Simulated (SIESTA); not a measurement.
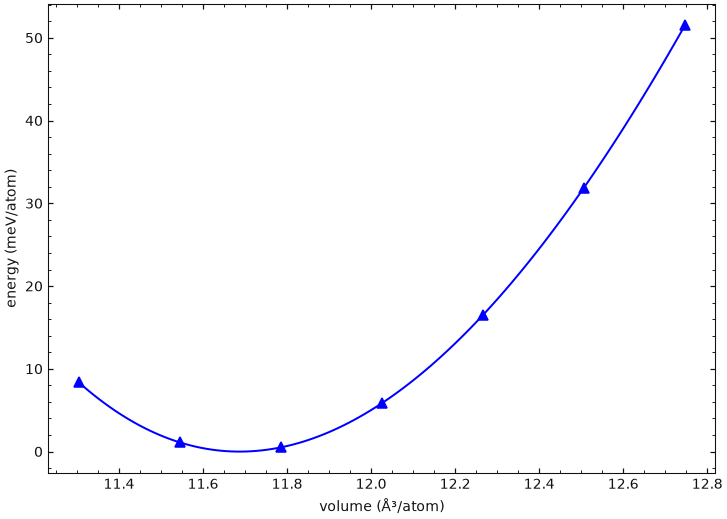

The picture above shows the energy against volume for MnO₂, space group P6_3/mmc (No. 194).

Cell as given: a = 2.855 Å, b = 2.855 Å, c = 10.222 Å, α = 90.00°, β = 90.00°, γ = 120.00°; 6 atoms.

Computed with SIESTA 5.4.2: DFT in numerical atomic orbitals with pseudopotentials, collinear spins; energies at scaled volumes of the given cell, shape and fractions fixed, counted from the fit's minimum, third-order Birch-Murnaghan fit. Level: LDA, collinear spin.

```tsv
setting	value
k mesh	8×8×2
occupations	Fermi–Dirac
smearing width	0.05 eV
potentials	PseudoDojo 0.4 standard, converted to PSML, two zetas on semicore shells
program settings	basis DZP, mesh cutoff 800 Ry
```

Question: What equilibrium volume and bulk modulus follow from the curve?

Answer: A third-order Birch–Murnaghan fit gives V0 = 11.69 Å³/atom, B0 = 201 GPa and B′ = 4.5.

Caveats: mulliken charges mean little with such far-reaching orbitals; short basis over semicore shells; the atomic fractions, and in a volume scan the shape, are frozen while scaling, which makes layered, chain and framework solids too stiff.

Run time: the LDA equation of state behind this (6 atoms in its input) needed 22 min of wall time on one thread of AMD EPYC 7R43 (Zen 3). The host was shared, so the time is rough.
